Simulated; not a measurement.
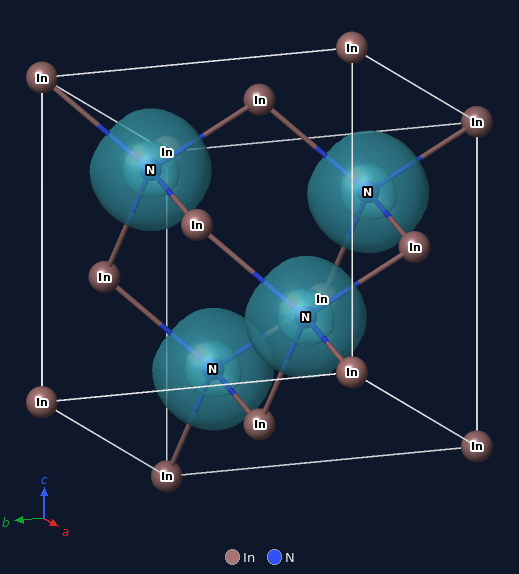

InN. Isosurface of the ELF at 0.7 (cyan), seen at an oblique angle. Core shells and regions of very low density are left out. Sticks mark near contacts.

Space group F-43m; a structure from a database of computed crystals, not necessarily the ambient phase; computed pressure about −4 GPa in this cell.

The calculation used an electronic-structure code Kohn-Sham DFT of a periodic cell, SVWN5, spin-orbit coupling, PseudoDojo standard.

```yaml
crystal:
  lattice:
    - [5.00539, 0.00000, 0.00000]
    - [0.00000, 0.00000, -5.00539]
    - [0.00000, 5.00539, 0.00000]
  atoms:
    - { symbol: In, position: [0.50000, 0.50000, 0.00000] }
    - { symbol: In, position: [0.00000, 0.50000, 0.50000] }
    - { symbol: In, position: [0.00000, 0.00000, 0.00000] }
    - { symbol: In, position: [0.50000, 0.00000, 0.50000] }
    - { symbol: N, position: [0.75000, 0.75000, 0.25000] }
    - { symbol: N, position: [0.25000, 0.75000, 0.75000] }
    - { symbol: N, position: [0.25000, 0.25000, 0.25000] }
    - { symbol: N, position: [0.75000, 0.25000, 0.75000] }
```

Where are the electrons localised?

At this value the surface marks out four regions wrapped around N (the valence shell of each), counted in one cell of 8 atoms. Regions shared between cells count once.

Values along the shortest contacts:
In–N (2.17 Å): the ELF peaks at about 0.85 in the valence shell of N, 0.6 Å from its nucleus, and is about 0.25 at the midpoint: no localised pair shows between them.

The run behind this (2 atoms in its input) took 13 s (wall time) on 2 threads of Arm Neoverse V2, with a peak memory of 0.5 GiB. Launch command: `dft run input.yaml --threads 2 --pin off --max-ram 5120MiB --backend cpu --events-out ev --progress --plain --runs-dir out`. The host was shared with other jobs. The program was a development build.
